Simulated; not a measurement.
# W: geometry relaxation (part 1 of 3)

The run: geometry relaxation of W (slab, 17 atoms in the cell). Method and program: DFT PBE+D3(BJ), scalar-relativistic, plane waves, PAW, spin-polarised.

The structure derives from an entry of the Crystallography Open Database. The input holds or restrains some coordinates. Figures and captions count atoms from 1; the log counts them from 0 in places.

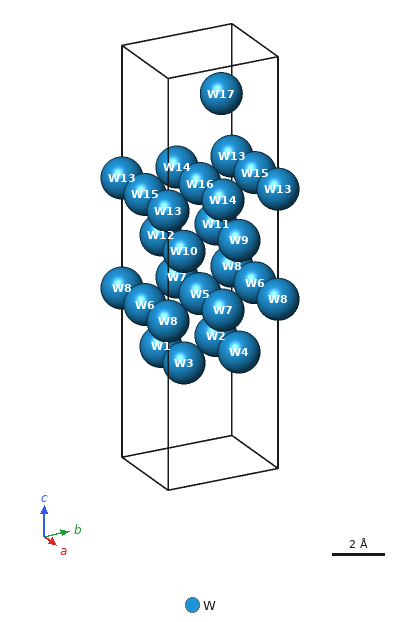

*The input geometry (spheres-only view of the cell of the calculation, with the vacuum cut short, seen slightly off an axis; atoms are numbered from 1 in the order of the input). An atom can appear more than once, as a periodic image.*

### The input
```yaml
crystal:
  lattice:
    - [5.4723966476, 0.0, 0.0]
    - [-1.8241322159, 5.1594250385, 0.0]
    - [0.0, 0.0, 25.7022897284]
  atoms:
    - { symbol: W, position: [0.25, 0.25, 0.3307098351] }
    - { symbol: W, position: [0.25, 0.75, 0.3307098351] }
    - { symbol: W, position: [0.75, 0.25, 0.3307098351] }
    - { symbol: W, position: [0.75, 0.75, 0.3307098351] }
    - { symbol: W, position: [0.5, 0.5, 0.4176319187] }
    - { symbol: W, position: [0.5, 0.0, 0.4176319187] }
    - { symbol: W, position: [0.0, 0.5, 0.4176319187] }
    - { symbol: W, position: [0.0, 0.0, 0.4176319187] }
    - { symbol: W, position: [0.75, 0.75, 0.505017285] }
    - { symbol: W, position: [0.75, 0.25, 0.505017285] }
    - { symbol: W, position: [0.25, 0.75, 0.505017285] }
    - { symbol: W, position: [0.25, 0.25, 0.505017285] }
    - { symbol: W, position: [0.0, 0.0, 0.5896310433] }
    - { symbol: W, position: [0.0, 0.5, 0.5896310433] }
    - { symbol: W, position: [0.5, 0.0, 0.5896310433] }
    - { symbol: W, position: [0.5, 0.5, 0.5896310433] }
    - { symbol: W, position: [0.1666666667, 0.8333333333, 0.7016833169], spin: 4.0 }
basis:
  ecutwfc: 420
kpoints:
  mp_grid: { grid: [6, 6, 1] }
hamiltonian:
  xc: pbe
  dispersion: d3bj
scf:
  occupations: { method: gaussian, width: 0.1 }
output:
  forces: true
  eigenvalues: true
  populations: true
  write_density: true
  write_potential: true
  elf: true
  volumetric_format: npy
magnetization:
  spin_polarized: true
relax:
  adjacent_minimum: "off"
  f_tol: 0.03
  max_steps: 70
  constraints: [{ sites: [0, 1, 2, 3, 4, 5, 6, 7] }]
efield:
  axis: 3
  dipole_correction: true
```

Launched with:
```bash
dft run input.yaml --threads 4 --pin off --max-ram 10240MiB --backend cpu --events-out ev --progress --plain --runs-dir out
```

### What the program printed
```
Engine: dft, x86_64-unknown-linux-gnu
Pseudopotentials: kind: paw
Pseudopotential: W, paw, valence charge 14, recommended cutoff 420 eV (normal), W.paw
Functional definition: PBE
  parameter kappa = 0.804
  parameter beta = 0.06672455060314922
  exchange = pbe_x(kappa = kappa, mu = beta*pi^2/3)
  correlation = pbe_c(beta = beta)
Crystal: 17 atoms, lattice volume = 725.689 Å³
Basis set: ecut = 420 eV, 14177 PW (Γ), exchange–correlation on 80×80×360 points (8 copies of the dense FFT grid, shifted against one another)
Bands: 146, of which v1, the nominal top of the filled ones, is band 119 counted from 1 (118 counted from 0)
Symmetry: 2 space group operations
k-points: 13 of 36 (time reversal used)
Non-local potential: W, projectors of the file, l = 0: 3, l = 1: 2, l = 2: 2, l = 3: 1
PAW form: soft (Blöchl's): semilocal exchange-correlation on the pseudo side does not see the compensation charge
PAW one-centre angular grid: W, 590 points (default); XC on 64 Gauss nodes
Initial density: superposition of atomic densities (neutral atoms: chi_scale 0, normalization atom)
Starting moments: Σ|m| = 4 μB on 1 of 17 sites
Initial wavefunctions: pseudopotential atomic-orbital guess
Functional: x = pbe(κ = 0.804, μ = 0.2195149727645171), c = pbe(β = 0.06672455060314922)
SCF iter   1: F=—  HF=-176541.113565 eV  |F-HF|=—  |Δ(HF+E_count)|=         —  Δρ=2.28e-2 (↑2.28e-2 ↓1.98e-2)  dr2=9.51e1  dr2_m=1.96e-1  M=3.290 μB ∫|m|=3.854 μB  β_m=1.00  ethr=3.10e-3  p=0.000 e·Å  D=1.40e-6 V/Å  ΔV_dip=-0.00 eV  dr2_dipole=6.43e0  V_vac-E_F(+/−)=6.87/6.87 eV  ⟨swp⟩=9.1  Hψ=18385  notcnv=0
Mixer restart at iter 1: flushing history
efield: sawtooth ramp at fractional position 0.9662 (placed from the atoms, in the widest stretch of the axis that holds none; the zero of the levels goes with the place), width 0.1000; the density the first Hamiltonian is built on has a dipole p = 0.000 e·Å; the dipole correction subtracts the counter field D = 1.40e-6 V/Å, which shifts the + side's vacuum level by -0.00 eV against the − side's; the planar-averaged density in the ramp window peaks in size at 3.6e-6 e/Å³
preconditioner: auto → LDOS  [metal: Δε(μ)=0.007 eV  Ē_g=5.018 eV  σ=0.100 eV  W_gap=0.04  n_scr=126 (ndim 8)  ℏωp=13.9 eV  f_vac=0.523  D(μ)=16.99/eV (n_scr^D=104)]
spin=Collinear: LDOS preconditioning applied to the charge; magnetization (m = ρ↑ − ρ↓) channel mixes plain (no charge-response kernel on spin).
SCF iter   2: F=—  HF=-176536.165178 eV  |F-HF|=—  |Δ(HF+E_count)|=    4.95e0  Δρ=1.41e-2 (↑1.36e-2 ↓1.41e-2)  dr2=4.87e1  dr2_m=6.90e-3  M=3.375 μB ∫|m|=4.147 μB  β_m=0.51  ethr=3.10e-3  p=0.049 e·Å  D=1.23e-2 V/Å  ΔV_dip=-0.32 eV  dr2_dipole=6.85e0  V_vac-E_F(+/−)=5.96/6.27 eV  ⟨swp⟩=2.2  Hψ=5853  notcnv=0  defer=403
density mixer auto → msr1: a metal under ldos (density of states about μ 1.60 of a free-electron gas's, 126 screened modes)
SCF iter   3: F=—  HF=-176532.845983 eV  |F-HF|=—  |Δ(HF+E_count)|=    3.32e0  Δρ=7.74e-3 (↑6.56e-3 ↓7.74e-3)  dr2=2.58e0  dr2_m=2.35e-1  M=3.405 μB ∫|m|=4.473 μB  β_m=0.60  ethr=3.10e-3  p=0.235 e·Å  D=5.85e-2 V/Å  ΔV_dip=-1.50 eV  dr2_dipole=1.08e0  V_vac-E_F(+/−)=3.75/5.26 eV  ⟨swp⟩=6.0  Hψ=9605  notcnv=0  defer=411
SCF iter   4: F=—  HF=-176533.115983 eV  |F-HF|=—  |Δ(HF+E_count)|=   2.70e-1  Δρ=3.77e-3 (↑3.77e-3 ↓2.80e-3)  dr2=1.26e-1  dr2_m=5.79e-2  M=3.594 μB ∫|m|=4.636 μB  β_m=0.61  ethr=1.08e-3  p=0.253 e·Å  D=6.31e-2 V/Å  ΔV_dip=-1.62 eV  dr2_dipole=5.61e-4  V_vac-E_F(+/−)=3.49/5.11 eV  ⟨swp⟩=3.2  Hψ=5067  notcnv=0  defer=437
SCF iter   5: F=—  HF=-176533.256379 eV  |F-HF|=—  |Δ(HF+E_count)|=         —  Δρ=3.40e-3 (↑3.40e-3 ↓1.76e-3)  dr2=1.16e-1  dr2_m=4.08e-2  M=3.870 μB ∫|m|=4.944 μB  β_m=0.61  ethr=5.31e-5  p=0.248 e·Å  D=6.17e-2 V/Å  ΔV_dip=-1.59 eV  dr2_dipole=5.16e-2  V_vac-E_F(+/−)=3.49/5.08 eV  ⟨swp⟩=3.3  Hψ=7236  notcnv=0  defer=434
SCF iter   6: F=—  HF=-176533.288098 eV  |F-HF|=—  |Δ(HF+E_count)|=   3.17e-2  Δρ=1.14e-3 (↑1.14e-3 ↓6.99e-4)  dr2=2.59e-2  dr2_m=4.58e-3  M=3.872 μB ∫|m|=4.993 μB  β_m=0.74  ethr=4.88e-5  p=0.232 e·Å  D=5.77e-2 V/Å  ΔV_dip=-1.48 eV  dr2_dipole=1.35e-2  V_vac-E_F(+/−)=3.56/5.04 eV  ⟨swp⟩=2.7  Hψ=6120  notcnv=0  defer=433
SCF iter   7: F=—  HF=-176533.302520 eV  |F-HF|=—  |Δ(HF+E_count)|=   1.44e-2  Δρ=3.81e-4 (↑3.81e-4 ↓2.25e-4)  dr2=4.10e-3  dr2_m=4.80e-4  M=3.892 μB ∫|m|=5.069 μB  β_m=0.80  ethr=1.09e-5  p=0.222 e·Å  D=5.55e-2 V/Å  ΔV_dip=-1.43 eV  dr2_dipole=2.93e-3  V_vac-E_F(+/−)=3.55/4.98 eV  ⟨swp⟩=3.1  Hψ=6736  notcnv=0  defer=437
SCF iter   8: F=—  HF=-176533.304042 eV  |F-HF|=—  |Δ(HF+E_count)|=   1.52e-3  Δρ=7.33e-5 (↑7.33e-5 ↓6.73e-5)  dr2=4.85e-4  dr2_m=9.09e-6  M=3.891 μB ∫|m|=5.104 μB  β_m=0.77  ethr=1.72e-6  p=0.215 e·Å  D=5.35e-2 V/Å  ΔV_dip=-1.38 eV  dr2_dipole=3.04e-4  V_vac-E_F(+/−)=3.56/4.94 eV  ⟨swp⟩=3.1  Hψ=6212  notcnv=0  defer=439
SCF iter   9: F=—  HF=-176533.304030 eV  |F-HF|=—  |Δ(HF+E_count)|=   1.20e-5  Δρ=3.70e-5 (↑3.70e-5 ↓3.14e-5)  dr2=5.16e-5  dr2_m=3.03e-6  M=3.888 μB ∫|m|=5.110 μB  β_m=0.74  ethr=2.04e-7  p=0.212 e·Å  D=5.29e-2 V/Å  ΔV_dip=-1.36 eV  dr2_dipole=1.24e-5  V_vac-E_F(+/−)=3.57/4.93 eV  ⟨swp⟩=3.5  Hψ=7687  notcnv=0  defer=436
SCF iter  10: F=-176533.304035 eV  HF=-176533.304037 eV  |F-HF|=2.11e-6  |Δ(HF+E_count)|=   6.58e-6  Δρ=1.85e-5 (↑1.85e-5 ↓1.37e-5)  dr2=8.81e-6  dr2_m=1.00e-6  M=3.885 μB ∫|m|=5.111 μB  ethr=9.45e-9  p=0.211 e·Å  D=5.26e-2 V/Å  ΔV_dip=-1.35 eV  dr2_dipole=2.25e-9  V_vac-E_F(+/−)=3.57/4.92 eV  ⟨swp⟩=27.2  Hψ=45007  notcnv=0
SCF 1 converged in 10 iterations: F = -176533.304035 eV  dr2 = 8.81e-6
  greatest PAW one-centre occupation: 1.000 electrons in one spin orbital (limit 2), on the W atom at site 16 (counted from 0), in its partial waves of l = 0
relax step   1: F+E_penalty+E_count = -176533.30403491 eV  Δ(F+E_penalty+E_count) = +0.000e0 eV  max|allowed force component| = 3.041e0 eV/Å  Δτ_max = 0.0000 Å  (10 SCF iters, dr2 threshold 2.25e-5 eV, accepted)
Initial density: handed on by an earlier stage of this run
Starting moments: Σ|m| = 4 μB on 1 of 17 sites; this step starts from the density that it was given
Initial wavefunctions: those handed on with the density
iter 1 solved again at ethr=2.63e-4 eV; its pass at ethr=3.10e-3 eV (dr2=6.26e-1 eV) is discarded
SCF iter   1: F=—  HF=-176533.983804 eV  |F-HF|=—  |Δ(HF+E_count)|=         —  Δρ=8.27e-3 (↑8.27e-3 ↓7.43e-3)  dr2=5.90e-1  dr2_m=3.63e-1  M=3.073 μB ∫|m|=4.534 μB  β_m=1.00  ethr=2.63e-4  p=0.211 e·Å  D=5.26e-2 V/Å  ΔV_dip=-1.35 eV  dr2_dipole=3.98e-2  V_vac-E_F(+/−)=3.57/4.92 eV  ⟨swp⟩=2.1  Hψ=12034  notcnv=0  defer=388
efield: sawtooth ramp at fractional position 0.9662 (handed on by an earlier solve), width 0.1000; the density the first Hamiltonian is built on has a dipole p = 0.211 e·Å; the dipole correction subtracts the counter field D = 5.26e-2 V/Å, which shifts the + side's vacuum level by -1.35 eV against the − side's; the planar-averaged density in the ramp window peaks in size at 3.8e-6 e/Å³
preconditioner: auto → LDOS  [metal: Δε(μ)=0.014 eV  Ē_g=4.564 eV  σ=0.100 eV  W_gap=0.08  n_scr=126 (ndim 8)  ℏωp=13.9 eV  f_vac=0.533  D(μ)=13.34/eV (n_scr^D=76)]
spin=Collinear: LDOS preconditioning applied to the charge; magnetization (m = ρ↑ − ρ↓) channel mixes plain (no charge-response kernel on spin).
SCF iter   2: F=—  HF=-176534.204679 eV  |F-HF|=—  |Δ(HF+E_count)|=   2.21e-1  Δρ=2.71e-3 (↑2.71e-3 ↓1.66e-3)  dr2=2.90e-1  dr2_m=8.38e-3  M=2.834 μB ∫|m|=4.344 μB  β_m=0.34  ethr=2.48e-4  p=0.221 e·Å  D=5.51e-2 V/Å  ΔV_dip=-1.42 eV  dr2_dipole=5.13e-2  V_vac-E_F(+/−)=3.50/4.91 eV  ⟨swp⟩=2.9  Hψ=6545  notcnv=0  defer=407
density mixer auto → msr1: a metal under ldos (density of states about μ 1.49 of a free-electron gas's, 126 screened modes)
SCF iter   3: F=—  HF=-176534.136797 eV  |F-HF|=—  |Δ(HF+E_count)|=   6.79e-2  Δρ=1.67e-3 (↑1.25e-3 ↓1.67e-3)  dr2=6.87e-2  dr2_m=7.63e-3  M=2.882 μB ∫|m|=4.381 μB  β_m=0.51  ethr=1.22e-4  p=0.231 e·Å  D=5.76e-2 V/Å  ΔV_dip=-1.48 eV  dr2_dipole=1.93e-2  V_vac-E_F(+/−)=3.43/4.91 eV  ⟨swp⟩=2.4  Hψ=5519  notcnv=0  defer=417
SCF iter   4: F=—  HF=-176534.136445 eV  |F-HF|=—  |Δ(HF+E_count)|=   3.51e-4  Δρ=5.34e-4 (↑5.12e-4 ↓5.34e-4)  dr2=1.18e-3  dr2_m=1.51e-3  M=3.058 μB ∫|m|=4.519 μB  β_m=0.72  ethr=2.89e-5  p=0.237 e·Å  D=5.92e-2 V/Å  ΔV_dip=-1.52 eV  dr2_dipole=3.96e-5  V_vac-E_F(+/−)=3.40/4.92 eV  ⟨swp⟩=2.1  Hψ=5835  notcnv=0  defer=413
SCF iter   5: F=—  HF=-176534.138852 eV  |F-HF|=—  |Δ(HF+E_count)|=         —  Δρ=3.22e-4 (↑3.22e-4 ↓2.86e-4)  dr2=3.88e-4  dr2_m=5.64e-4  M=3.091 μB ∫|m|=4.554 μB  β_m=0.72  ethr=4.94e-7  p=0.236 e·Å  D=5.90e-2 V/Å  ΔV_dip=-1.52 eV  dr2_dipole=1.55e-4  V_vac-E_F(+/−)=3.40/4.92 eV  ⟨swp⟩=3.2  Hψ=7465  notcnv=0  defer=414
Mixer restart at iter 5: flushing history
SCF iter   6: F=—  HF=-176534.139331 eV  |F-HF|=—  |Δ(HF+E_count)|=   4.79e-4  Δρ=1.70e-4 (↑1.70e-4 ↓1.36e-4)  dr2=1.89e-4  dr2_m=1.43e-4  M=3.102 μB ∫|m|=4.568 μB  β_m=0.86  ethr=1.63e-7  p=0.236 e·Å  D=5.87e-2 V/Å  ΔV_dip=-1.51 eV  dr2_dipole=9.90e-5  V_vac-E_F(+/−)=3.41/4.92 eV  ⟨swp⟩=3.1  Hψ=6750  notcnv=0  defer=411
SCF iter   7: F=—  HF=-176534.139486 eV  |F-HF|=—  |Δ(HF+E_count)|=   1.55e-4  Δρ=7.11e-5 (↑7.11e-5 ↓5.11e-5)  dr2=2.42e-4  dr2_m=9.75e-6  M=3.113 μB ∫|m|=4.583 μB  β_m=0.72  ethr=7.96e-8  p=0.234 e·Å  D=5.85e-2 V/Å  ΔV_dip=-1.50 eV  dr2_dipole=6.04e-5  V_vac-E_F(+/−)=3.42/4.92 eV  ⟨swp⟩=3.3  Hψ=7736  notcnv=0  defer=412
SCF iter   8: F=-176534.139435 eV  HF=-176534.139461 eV  |F-HF|=2.61e-5  |Δ(HF+E_count)|=   2.56e-5  Δρ=1.67e-5 (↑1.46e-5 ↓1.67e-5)  dr2=2.20e-5  dr2_m=5.70e-7  M=3.116 μB ∫|m|=4.588 μB  ethr=4.20e-8  p=0.234 e·Å  D=5.83e-2 V/Å  ΔV_dip=-1.50 eV  dr2_dipole=1.28e-5  V_vac-E_F(+/−)=3.42/4.92 eV  ⟨swp⟩=24.8  Hψ=44065  notcnv=0
SCF 2 converged in 8 iterations: F = -176534.139435 eV  dr2 = 2.20e-5
relax step   2: F+E_penalty+E_count = -176534.13943470 eV  Δ(F+E_penalty+E_count) = -8.354e-1 eV  max|allowed force component| = 3.806e0 eV/Å  Δτ_max = 0.1949 Å  (8 SCF iters, dr2 threshold 1.00e-4 eV, accepted)
[... from here on the SCF iterations and repeated set-up lines of each step are left out, up to the last step ...]
SCF 3 converged in 16 iterations: F = -176535.151758 eV  dr2 = 1.89e-6
relax step   3: F+E_penalty+E_count = -176535.15175840 eV  Δ(F+E_penalty+E_count) = -1.012e0 eV  max|allowed force component| = 6.127e0 eV/Å  Δτ_max = 0.1949 Å  (16 SCF iters, dr2 threshold 1.00e-4 eV, accepted)
SCF 4 converged in 10 iterations: F = -176536.487843 eV  dr2 = 3.18e-7
relax step   4: F+E_penalty+E_count = -176536.48784266 eV  Δ(F+E_penalty+E_count) = -1.336e0 eV  max|allowed force component| = 4.920e0 eV/Å  Δτ_max = 0.1949 Å  (10 SCF iters, dr2 threshold 1.00e-4 eV, accepted)
SCF 5 converged in 10 iterations: F = -176537.239700 eV  dr2 = 5.58e-7
relax step   5: F+E_penalty+E_count = -176537.23970023 eV  Δ(F+E_penalty+E_count) = -7.519e-1 eV  max|allowed force component| = 1.655e0 eV/Å  Δτ_max = 0.1949 Å  (10 SCF iters, dr2 threshold 1.00e-4 eV, accepted)
SCF 6 converged in 9 iterations: F = -176537.446033 eV  dr2 = 3.36e-7
relax step   6: F+E_penalty+E_count = -176537.44603327 eV  Δ(F+E_penalty+E_count) = -2.063e-1 eV  max|allowed force component| = 7.074e-1 eV/Å  Δτ_max = 0.2000 Å  (9 SCF iters, dr2 threshold 1.00e-4 eV, accepted)
SCF 7 converged in 9 iterations: F = -176537.622507 eV  dr2 = 1.99e-7
relax step   7: F+E_penalty+E_count = -176537.62250672 eV  Δ(F+E_penalty+E_count) = -1.765e-1 eV  max|allowed force component| = 6.149e-1 eV/Å  Δτ_max = 0.1947 Å  (9 SCF iters, dr2 threshold 5.66e-5 eV, accepted)
SCF 8 converged in 9 iterations: F = -176537.719326 eV  dr2 = 1.57e-7
relax step   8: F+E_penalty+E_count = -176537.71932628 eV  Δ(F+E_penalty+E_count) = -9.682e-2 eV  max|allowed force component| = 3.422e-1 eV/Å  Δτ_max = 0.2000 Å  (9 SCF iters, dr2 threshold 6.91e-5 eV, accepted)
SCF 9 converged in 10 iterations: F = -176537.762663 eV  dr2 = 6.64e-8
relax step   9: F+E_penalty+E_count = -176537.76266304 eV  Δ(F+E_penalty+E_count) = -4.334e-2 eV  max|allowed force component| = 1.604e-1 eV/Å  Δτ_max = 0.2000 Å  (10 SCF iters, dr2 threshold 3.63e-5 eV, accepted)
SCF 10 converged in 9 iterations: F = -176537.767576 eV  dr2 = 2.07e-8
relax step  10: F+E_penalty+E_count = -176537.76757571 eV  Δ(F+E_penalty+E_count) = -4.913e-3 eV  max|allowed force component| = 7.705e-2 eV/Å  Δτ_max = 0.0696 Å  (9 SCF iters, dr2 threshold 5.65e-6 eV, accepted)
SCF 11 converged in 7 iterations: F = -176537.767787 eV  dr2 = 6.92e-9
relax step  11: F+E_penalty+E_count = -176537.76778749 eV  Δ(F+E_penalty+E_count) = -2.118e-4 eV  max|allowed force component| = 2.072e-2 eV/Å  Δτ_max = 0.0051 Å  (7 SCF iters, dr2 threshold 1.30e-6 eV, accepted)
iter 1 solved again at ethr=2.88e-12 eV; its pass at ethr=3.10e-3 eV (dr2=6.85e-9 eV) is discarded
SCF iter   1: F=—  HF=-176537.767787 eV  |F-HF|=—  |Δ(HF+E_count)|=         —  Δρ=6.45e-7 (↑6.45e-7 ↓6.12e-7)  dr2=6.91e-9  dr2_m=2.07e-9  M=-0.000 μB ∫|m|=0.000 μB  β_m=0.47  ethr=2.88e-12  p=0.251 e·Å  D=6.25e-2 V/Å  ΔV_dip=-1.61 eV  dr2_dipole=5.62e-10  V_vac-E_F(+/−)=3.28/4.88 eV  ⟨swp⟩=2.6  Hψ=11792  notcnv=0
efield: sawtooth ramp at fractional position 0.9662 (handed on by an earlier solve), width 0.1000; the density the first Hamiltonian is built on has a dipole p = 0.251 e·Å; the dipole correction subtracts the counter field D = 6.25e-2 V/Å, which shifts the + side's vacuum level by -1.61 eV against the − side's; the planar-averaged density in the ramp window peaks in size at 2.8e-6 e/Å³
preconditioner: auto → LDOS  [metal: Δε(μ)=0.032 eV  Ē_g=4.680 eV  σ=0.100 eV  W_gap=0.17  n_scr=88 (ndim 8)  ℏωp=13.9 eV  f_vac=0.552  D(μ)=10.36/eV (n_scr^D=62)]
spin=Collinear: LDOS preconditioning applied to the charge; magnetization (m = ρ↑ − ρ↓) channel mixes plain (no charge-response kernel on spin).
iter 2 did not close the SCF: its close was put off for a magnetic moment that had not settled (scf_convergence_deferred on its scf_iter line)
SCF iter   2: F=-176537.767787 eV  HF=-176537.767787 eV  |F-HF|=2.21e-9  |Δ(HF+E_count)|=   4.10e-9  Δρ=4.03e-7 (↑4.03e-7 ↓3.88e-7)  dr2=1.12e-9  dr2_m=9.44e-10  M=-0.000 μB ∫|m|=0.000 μB  β_m=0.47  ethr=2.88e-12  p=0.251 e·Å  D=6.25e-2 V/Å  ΔV_dip=-1.61 eV  dr2_dipole=2.74e-10  V_vac-E_F(+/−)=3.28/4.88 eV  ⟨swp⟩=8.3  Hψ=23580  notcnv=0
density mixer auto → msr1: a metal under ldos (density of states about μ 1.34 of a free-electron gas's, 126 screened modes)
iter 3 did not close the SCF: its close was put off for a magnetic moment that had not settled (scf_convergence_deferred on its scf_iter line)
SCF iter   3: F=-176537.767787 eV  HF=-176537.767787 eV  |F-HF|=6.40e-10  |Δ(HF+E_count)|=   3.81e-9  Δρ=2.09e-7 (↑2.09e-7 ↓1.97e-7)  dr2=1.38e-10  dr2_m=2.63e-10  M=-0.000 μB ∫|m|=0.000 μB  β_m=0.64  ethr=1.00e-12  p=0.251 e·Å  D=6.25e-2 V/Å  ΔV_dip=-1.61 eV  dr2_dipole=5.28e-11  V_vac-E_F(+/−)=3.28/4.88 eV  ⟨swp⟩=7.5  Hψ=22260  notcnv=0
SCF iter   4: F=-176537.767787 eV  HF=-176537.767787 eV  |F-HF|=2.04e-10  |Δ(HF+E_count)|=   1.14e-9  Δρ=6.56e-8 (↑5.13e-8 ↓6.56e-8)  dr2=3.55e-10  dr2_m=7.82e-12  M=0.000 μB ∫|m|=0.000 μB  ethr=1.00e-12  p=0.251 e·Å  D=6.25e-2 V/Å  ΔV_dip=-1.61 eV  dr2_dipole=1.00e-10  V_vac-E_F(+/−)=3.28/4.88 eV  ⟨swp⟩=7.4  Hψ=22196  notcnv=0
the starting moments were not kept: the SCF closed with an absolute magnetisation of 1.6e-5 μB, where they sum to 4 μB in size (1 site). That is at most 0.1 of that sum. Measured as dr2_m measures the in/out step, that magnetisation stands 8.8e-12 eV from none, at or under the dr2_threshold of 1.0e-7 eV: it is no larger than a step whose dr2_m would equal this threshold.
SCF 12 converged in 4 iterations: F = -176537.767787 eV  dr2 = 3.55e-10
relax step  12: F+E_penalty+E_count = -176537.76778750 eV  Δ(F+E_penalty+E_count) = -8.411e-9 eV  max|allowed force component| = 2.073e-2 eV/Å  Δτ_max = 0.0000 Å  (4 SCF iters, accepted)
```

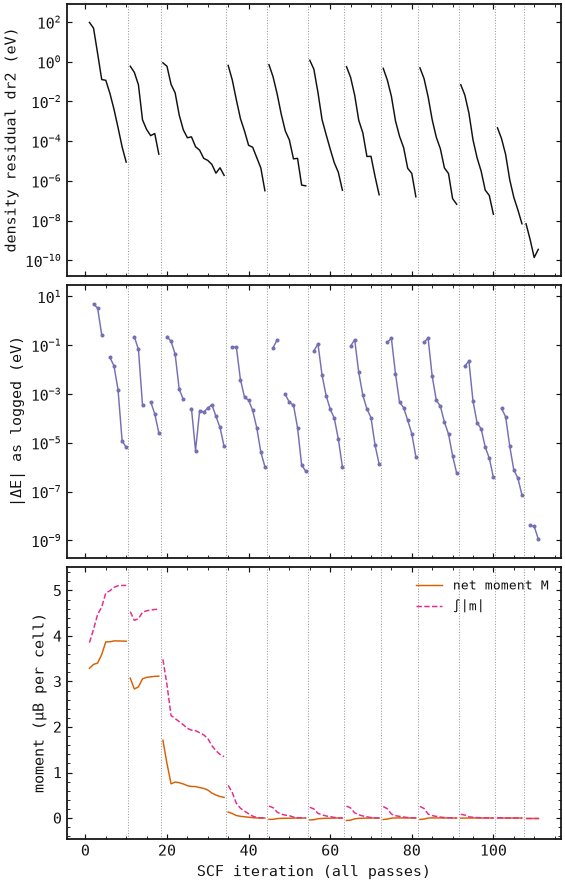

*Convergence of the self-consistent field: density residual dr2, size of the energy change and magnetic moment against the SCF iteration. The dotted lines part the SCF passes of the relaxation: geometry steps, rejected trials and re-solves on a re-selected basis.*

The 12 passes take 4 to 16 iterations each, 111 in all. The net moment goes from 3.3 to 0.0 μB per cell, with excursions between −0.1 and 3.9 on the way, and ∫|m| falls to zero.

Cost: a run of the PBE+D3(BJ) relaxation behind this (17 atoms in its input) took 26 min on 4 threads of Intel Xeon Platinum 8375C (Ice Lake), with a peak memory of 3.6 GiB. The host was shared, and the program was a development build.
